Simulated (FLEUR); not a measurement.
# Energy of AlCu3 along an even scaling of the cell

System: AlCu3 (4 atoms in the cell).
Method: Kohn-Sham DFT of a periodic cell, PBEsol, all-electron, no spin polarisation (FLEUR MaX-R8.1 (later development tree)).

The 7 runs differ only in the geometry, by an even scaling of the cell at fixed fractional positions. The structure derives from a Materials Project entry.

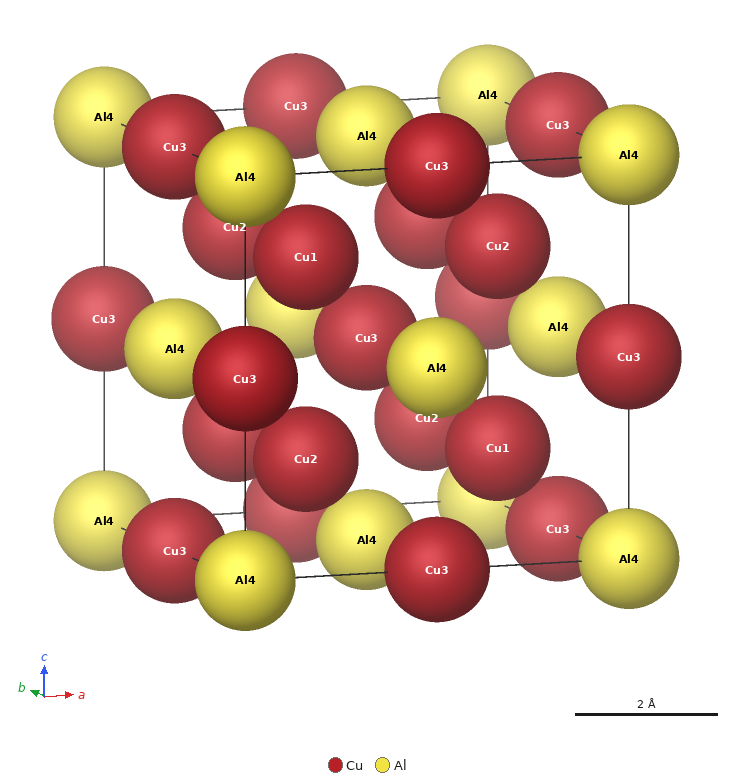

Figure 1. The structure of run 4 (spheres-only view of the cell 4 times as large as that of the calculation, set on its symmetry axes, seen slightly off an axis; atoms are numbered from 1 in the order of the input). An atom can appear more than once, as a periodic image.

### Input of run 4
```
<?xml version="1.0" encoding="UTF-8" standalone="no"?>
<fleurInput fleurInputVersion="0.39">
   <comment>
      AlCu3                                                                                               
   </comment>
   <calculationSetup>
      <cutoffs Kmax="4.62" Gmax="14.3" GmaxXC="14.3" numbands="0"/>
      <scfLoop itmax="60" minDistance="0.00001" maxIterBroyd="15" imix="Anderson" alpha="0.05" precondParam="0.0" spinf="2.0" sdNocoIR="T"/>
      <coreElectrons ctail="T" frcor="F" kcrel="0" coretail_lmax="0"/>
      <xcFunctional name="PBEs" relativisticCorrections="F"/>
      <magnetism jspins="1"/>
      <soc l_soc="F" theta="0.0" phi="0.0" spav="F"/>
      <expertModes spex="0" secvar="F"/>
      <geometryOptimization l_f="T" forcealpha="1.0" forcemix="BFGS" epsdisp="0.0005" epsforce="0.0002"/>
      <ldaU l_linMix="F" mixParam="0.05" spinf="1.0"/>
   </calculationSetup>
   <cell>
      <bzIntegration valenceElectrons="68.0" mode="hist" fermiSmearingEnergy="0.00183747">
         <kPointListSelection listName="default-1"/>
         <!-- k-points included here -->
         <xi:include xmlns:xi="http://www.w3.org/2001/XInclude" href="kpts.xml"> </xi:include>
      </bzIntegration>
      <!-- symmetry operations included here -->
      <xi:include xmlns:xi="http://www.w3.org/2001/XInclude" href="sym.xml"> </xi:include>
      <bulkLattice scale="1.0">
         <bravaisMatrix>
            <row-1>    0.0000000000000000     5.4575498121554569     5.4575498121554569</row-1>
            <row-2>    5.4575498121554569     0.0000000000000000     5.4575498121554569</row-2>
            <row-3>    5.4575498121554569     5.4575498121554569     0.0000000000000000</row-3>
         </bravaisMatrix>
      </bulkLattice>
   </cell>
   <atomSpecies>
      <species name="Copper (Cu)" element="Cu" atomicNumber="29">
         <mtSphere radius="2.12" gridPoints="725" logIncrement="0.017"/>
         <atomicCutoffs lmax="9" lnonsphr="9"/>
         <electronConfig flipSpins="F">
            <coreConfig>(1s1/2) (2s1/2) (2p1/2) (2p3/2)</coreConfig>
            <valenceConfig>(3s1/2) (3p1/2) (3p3/2) (4s1/2) (3d3/2) (3d5/2)</valenceConfig>
            <stateOccupation state="(4s1/2)" spinUp="0.500000" spinDown="0.500000"/>
         </electronConfig>
         <energyParameters s="4" p="4" d="3" f="4"/>
         <lo type="SCLO" l="0" n="3" eDeriv="0"/>
         <lo type="SCLO" l="1" n="3" eDeriv="0"/>
         <lo type="SCLO" l="1" n="3" eDeriv="1"/>
         <lo type="SCLO" l="2" n="3" eDeriv="2"/>
         <lo type="SCLO" l="3" n="4" eDeriv="2"/>
      </species>
      <species name="Aluminum (Al)" element="Al" atomicNumber="13">
         <mtSphere radius="2.12" gridPoints="725" logIncrement="0.016"/>
         <atomicCutoffs lmax="9" lnonsphr="9"/>
         <electronConfig flipSpins="F">
            <coreConfig>(1s1/2)</coreConfig>
            <valenceConfig>(2s1/2) (2p1/2) (2p3/2) (3s1/2) (3p1/2) (3p3/2)</valenceConfig>
            <stateOccupation state="(3p1/2)" spinUp="0.166667" spinDown="0.166667"/>
            <stateOccupation state="(3p3/2)" spinUp="0.333333" spinDown="0.333333"/>
         </electronConfig>
         <energyParameters s="3" p="3" d="3" f="4"/>
         <lo type="SCLO" l="0" n="2" eDeriv="0"/>
         <lo type="SCLO" l="1" n="2" eDeriv="0"/>
         <lo type="SCLO" l="2" n="3" eDeriv="2"/>
         <lo type="SCLO" l="3" n="4" eDeriv="2"/>
      </species>
   </atomSpecies>
   <atomGroups>
      <atomGroup species="Copper (Cu)">
         <relPos label="                   1">-1.000/4.000 -1.000/4.000 -1.000/4.000</relPos>
         <relPos label="                   2">1.000/4.000 1.000/4.000 1.000/4.000</relPos>
         <force calculate="T" relaxXYZ="TTT"/>
      </atomGroup>
      <atomGroup species="Copper (Cu)">
         <relPos label="                   3">1.000/2.000 1.000/2.000 1.000/2.000</relPos>
         <force calculate="T" relaxXYZ="TTT"/>
      </atomGroup>
      <atomGroup species="Aluminum (Al)">
         <relPos label="                   4">.0000000000 .0000000000 .0000000000</relPos>
         <force calculate="T" relaxXYZ="TTT"/>
      </atomGroup>
   </atomGroups>
   <output dos="F" band="F" slice="F">
      <checks vchk="F" cdinf="F"/>
      <bandDOS minEnergy="-.5*Htr" maxEnergy="0.5*Htr" sigma="0.015" storeEVData="T"/>
      <vacuumDOS vacdos="F" integ="F" star="F" nstars="0" locx1="0.0" locy1="0.0" locx2="0.0" locy2="0.0" nstm="0" tworkf="0.0"/>
      <unfoldingBand unfoldBand="F" supercellX="1" supercellY="1" supercellZ="1"/>
      <plotting iplot="0" polar="F">
         <plot TwoD="T" vec1="  1.0  0.0  0.0" vec2="  0.0  1.0  0.0" vec3="  0.0  0.0  1.0" zero="  0.0  0.0  0.0" file="plot"/>
      </plotting>
      <chargeDensitySlicing numkpt="0" minEigenval="0.0" maxEigenval="0.0" nnne="0" pallst="F"/>
      <specialOutput eonly="F"/>
      <moessbauerParams electricFieldGradient="T" isomerShift="T" coreHyperfine="T" valenceHyperfine="T"/>
      <magneticCircularDichroism mcd="F" energyLo="-10.0" energyUp="0.0"/>
   </output>
  <!-- We include the file relax.xml here to enable relaxations (see documentation) -->
  <xi:include xmlns:xi="http://www.w3.org/2001/XInclude" href="relax.xml"> <xi:fallback/> </xi:include>
</fleurInput>
```

Command:
```bash
inpgen -f crystal.txt -profile fastHighL; fleur_MPI
```

Lattice vectors (Å) and fractional positions of run 4:
```
   0.000000    2.888011    2.888011
   2.888011    0.000000    2.888011
   2.888011    2.888011    0.000000
Cu  0.750000  0.750000  0.750000
Cu  0.250000  0.250000  0.250000
Cu  0.500000  0.500000  0.500000
Al  0.000000  0.000000  0.000000
```

Run 5 has the same physical settings and fractional positions; its lattice vectors (Å) are:
```
   0.000000    2.907137    2.907137
   2.907137    0.000000    2.907137
   2.907137    2.907137    0.000000
```

### Results, with one run withheld

```csv
run,volume per atom (Å³),"free energy per atom, from the lowest run given (meV)"
1,11.321,19.02
2,11.562,7.22
3,11.803,1.14
4,12.044,0.00
5,12.285,?
6,12.526,10.73
7,12.767,21.52
```

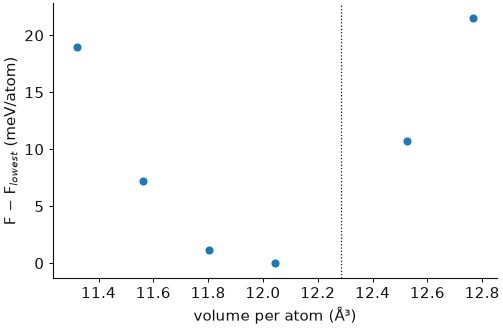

Figure 2. Free energy per atom of the runs given; the dotted line marks run 5.

Fit the runs given and predict run 5.

A cubic polynomial in V^(−2/3) (the Birch–Murnaghan form), fitted to the 6 runs given, misses them by at most 0.03 meV per atom. With x = V^(−2/3) − 0.19093 Å⁻², it reads F = −0.13814 − 59.859 x + 3.5006e+05 x² + 9.3625e+05 x³ (meV per atom). At run 5 it gives 3.40 meV per atom, and the run itself gives 3.38. The fit has its minimum at 11.978 Å³ per atom, where V d²F/dV² gives 152 GPa: the bulk modulus at this level, since symmetry fixes the shape and the positions.

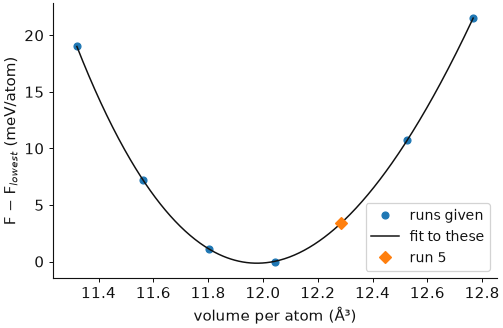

Figure 3. The fit and the withheld run.

### Output (run 5)
```
Welcome to FLEUR        (www.flapw.de)
      MaX-Release 8.1          (www.max-centre.eu)

 ========== k-point set info ==========
 Selected k-point list: default-1
 k-point list type: mesh
 8 x 8 x 8
 Number of k points: 29

 ------------Calculation Setup---------------------------
 Number of MPI-tasks      :            1
 Number of PE/node        :            1
 Number of OMP-threads    :            1
 Most efficient MPI parallelization for:
           1          29
 Additional eigenvalue parallelization possible
 Number of basis functions:          708
 Approximate size of matrices (H+S) per k-point:         0.007 GB
 --------------------------------------------------------

 Iteration:     1   Distance:      40.74922376 me/bohr^3

 Iteration:     2   Distance:      28.01798694 me/bohr^3

 Iteration:     3   Distance:       7.61488902 me/bohr^3

 Iteration:     4   Distance:       7.84272968 me/bohr^3

 Iteration:     5   Distance:       1.29323478 me/bohr^3

 Iteration:     6   Distance:       2.21470319 me/bohr^3

 Iteration:     7   Distance:       0.23515089 me/bohr^3

 Iteration:     8   Distance:       0.48649800 me/bohr^3

 Iteration:     9   Distance:       0.25270797 me/bohr^3

 Iteration:    10   Distance:       0.04318729 me/bohr^3

 Iteration:    11   Distance:       0.02851537 me/bohr^3

 Iteration:    12   Distance:       0.01853775 me/bohr^3

 Iteration:    13   Distance:       0.00101419 me/bohr^3

 Iteration:    14   Distance:       0.00166209 me/bohr^3

 Iteration:    15   Distance:       0.00031559 me/bohr^3

 Iteration:    16   Distance:       0.00023459 me/bohr^3

 Iteration:    17   Distance:       0.00015322 me/bohr^3

 Iteration:    18   Distance:       0.00010275 me/bohr^3

 Iteration:    19   Distance:       0.00002307 me/bohr^3

 Iteration:    20   Distance:       0.00000629 me/bohr^3

 ********************************************************************
 Run finished successfully
 Stop message:
   all done
 ********************************************************************
```

Wall times with 4 atoms in the input: PBEsol equation of state (6 runs), 95 s to 1.9 min each; PBEsol single point, 2.8 min. They ran on one thread of Arm Neoverse V2. Each time covers all that its run computed. The hosts were shared with other jobs.
